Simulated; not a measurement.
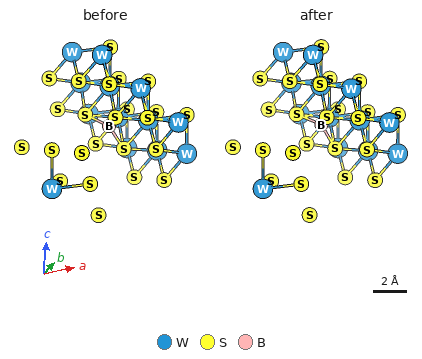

The structure of a defect cell of composition BW$_{16}$S$_{32}$ (cell charge +2) before (left) and after (right) a relaxation, at one scale.

A ball-and-stick model of the atoms within 5.8 Å of the atom that moves most (axes of the cell of the calculation), seen slightly off an axis.

Case: B interstitial, charge +2, atoms relaxed at the host's cell.

Theory: DFT PBE, scalar-relativistic, plane waves, PAW. Settings: plane-wave cutoff 420 eV; k-point mesh 2 × 2 × 2; occupations gaussian; smearing width 0.01 eV; mesh shifted by (0.5, 0.5, 0.5); collinear spin; atoms relaxed in a fixed cell; force threshold 0.025 eV/Å; at most 45 steps.

Describe what moved and what it gained.

Answer. After 5 geometry steps the energy has fallen by 61.3 meV per cell of the calculation. The largest force component goes from 0.49 to 0.0017 eV/Å. The largest move is that of the B atom, 0.14 Å along [1 1 1]. By element the largest moves are B 0.14 Å, W 0.03 Å, S 0.03 Å. The cell stays as it was. Among the contacts that change: B–W 2.490 → 2.427 Å, W–W 3.211 → 3.254 Å, S–W 2.572 → 2.539 Å, W–W 3.170 → 3.147 Å. Among the angles between lasting bonds that change: W–S–B 132.8° → 129.9°, W–S–B 67.0° → 64.6°.

Limits of the set-up: the cell is charged, on a uniform background, and energies carry no finite-size correction.

The PBE relaxation behind this (49 atoms in its input) took 2 min on 4 threads of AMD EPYC 9R45 (Zen 5), with a peak memory of 4.9 GiB. Launch command: `dft run input.yaml --threads 4 --pin off --max-ram 10240MiB --backend cpu --events-out ev --progress --plain --runs-dir out`. The machine was shared, so the time is rough. The program was a development build.
